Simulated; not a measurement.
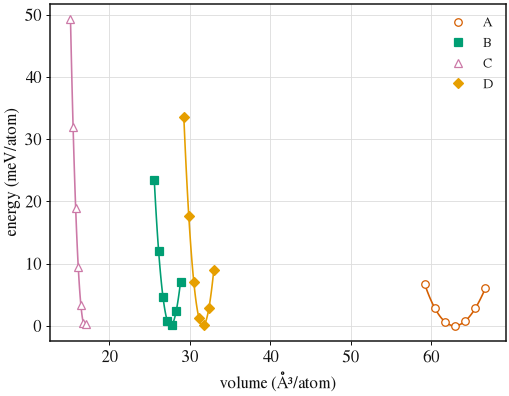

The plot gives the computed energy against volume, with one curve for each element, for Al, Ba, Bi and Sn (all in space group Im-3m (No. 229)). The labels are replaced by letters.

How it was computed, with an electronic-structure code: plane-wave DFT, no spin polarisation; energies at scaled volumes of the given cell, shape and fractions fixed, counted from the fit's minimum, third-order Birch-Murnaghan fit. Level: PBE.

occupations Fermi–Dirac; smearing width 0.05 eV; potentials built-in PAW; wave cutoff 420 eV; density cutoff 1680 eV.

Q: Which letter stands for which compound?

A: A: Ba; B: Sn; C: Al; D: Bi.

Caveats: spin-orbit coupling left out, heavy elements (Bi).

Time and hardware: 4 timed runs behind this (PBE equation of state) took 4.4 to 8.6 s of wall time each, on 1 to 2 threads of Intel Xeon at 2.3 GHz or Intel Xeon at 2.5 GHz (Skylake/Cascade Lake). Shared hosts; development build.
